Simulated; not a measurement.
The input:

```yaml
crystal:
  lattice:
    - [5.26, 0.0, 0.0]
    - [0.0, 5.068, 0.0]
    - [0.0, 0.0, 5.077]
  atoms:
    - { symbol: Zr, position: [0.53, 0.733, 0.25] }
    - { symbol: Zr, position: [0.47, 0.267, 0.75] }
    - { symbol: Zr, position: [0.03, 0.267, 0.25] }
    - { symbol: Zr, position: [0.97, 0.733, 0.75] }
    - { symbol: O, position: [0.729, 0.463, 0.5] }
    - { symbol: O, position: [0.271, 0.537, 0.0] }
    - { symbol: O, position: [0.229, 0.537, 0.5] }
    - { symbol: O, position: [0.771, 0.463, 0.0] }
    - { symbol: O, position: [0.861, 0.932, 0.394] }
    - { symbol: O, position: [0.139, 0.068, 0.894] }
    - { symbol: O, position: [0.361, 0.068, 0.394] }
    - { symbol: O, position: [0.639, 0.932, 0.894] }
hamiltonian:
  xc: rpbe
  pseudopotentials: { kind: paw }
kpoints:
  mp_grid: { grid: [5, 5, 5] }
  band_path:
    path:
      - [[0.0, 0.0, 0.0], [0.0, 0.5, 0.0], [0.0, 0.5, 0.5], [0.0, 0.0, 0.5], [0.0, 0.0, 0.0], [0.5, 0.0, 0.0], [0.5, 0.5, 0.0], [0.5, 0.5, 0.5], [0.5, 0.0, 0.5], [0.5, 0.0, 0.0]]
      - [[0.0, 0.0, 0.5], [0.5, 0.0, 0.5]]
      - [[0.5, 0.5, 0.0], [0.0, 0.5, 0.0]]
      - [[0.0, 0.5, 0.5], [0.5, 0.5, 0.5]]
    npoints: 10
scf:
  occupations: { method: fermi_dirac, width: 0.05 }
  n_extra_bands: 30
output:
  forces: true
  stress: true
  eigenvalues: true
  fatbands: false
```

System: ZrO2, space group Pca2_1 (No. 29), 12 atoms in the cell.

Computed with an electronic-structure code: RPBE, built-in PAW, no spin polarisation, no spin-orbit coupling, 5×5×5 k mesh, 420 eV cutoff, Fermi-Dirac smearing of 0.05 eV.

What does the calculation give for the electronic structure? The path is Γ–X–S–Y–Γ–Z–U–R–T–Z|Y–T|U–X|S–R.

The material is gapped. The gap along this path is 3.92 eV and indirect, from the valence-band top at Γ to the conduction-band bottom at X; the smallest direct gap is 4.04 eV, between U and X. The top valence level at Γ is a single band, not degenerate (spin aside). The next level lies only 0.14 eV lower. The top valence band spans 0.8 eV and the lowest conduction band 0.7 eV. The direct gaps are 4.37 eV at Y, 4.43 eV at Γ and 4.05 eV at X.

The PAW data sets were made with another functional. LDA, GGA and most meta-GGA functionals understate gaps. The cell is at 11 GPa in this functional. The usual form of ZrO2 is monoclinic. In reduced coordinates of the cell that was run, X is (0, 0.5, 0), S is (0, 0.5, 0.5), Y is (0, 0, 0.5), Z is (0.5, 0, 0), U is (0.5, 0.5, 0), R is (0.5, 0.5, 0.5) and T is (0.5, 0, 0.5).

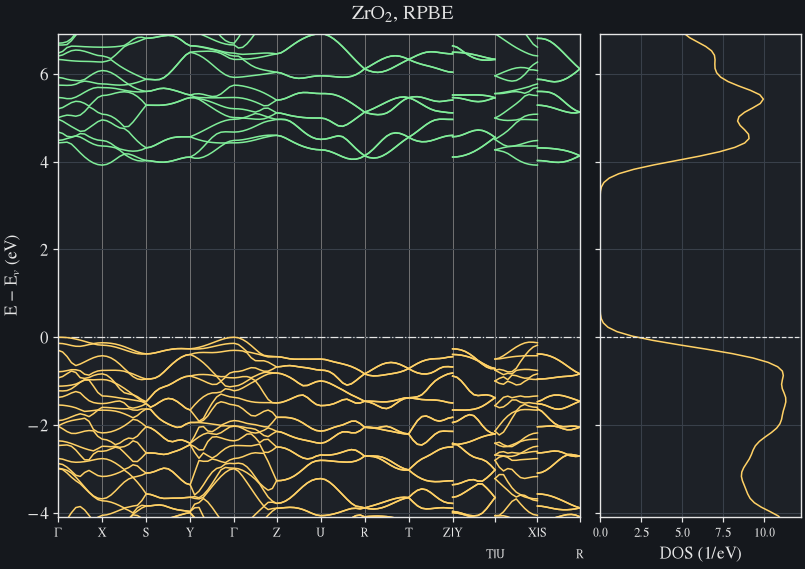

Band structure and density of states. Energies are counted from the top of the valence band. The DOS curve is built from the levels of the k mesh with Gaussians 0.55 eV wide, which also blur the band edges; ripples of that width can come from the mesh.

Run time: the RPBE band structure behind this (12 atoms in its input) took 27 s on 4 threads of Arm Neoverse V2, with a peak memory of 0.95 GiB. Command: `dft run input.yaml --threads 4 --pin off --max-ram 11264MiB --backend cpu --events-out ev --progress --plain --runs-dir out`. The host was shared with other jobs. The program was a development build.
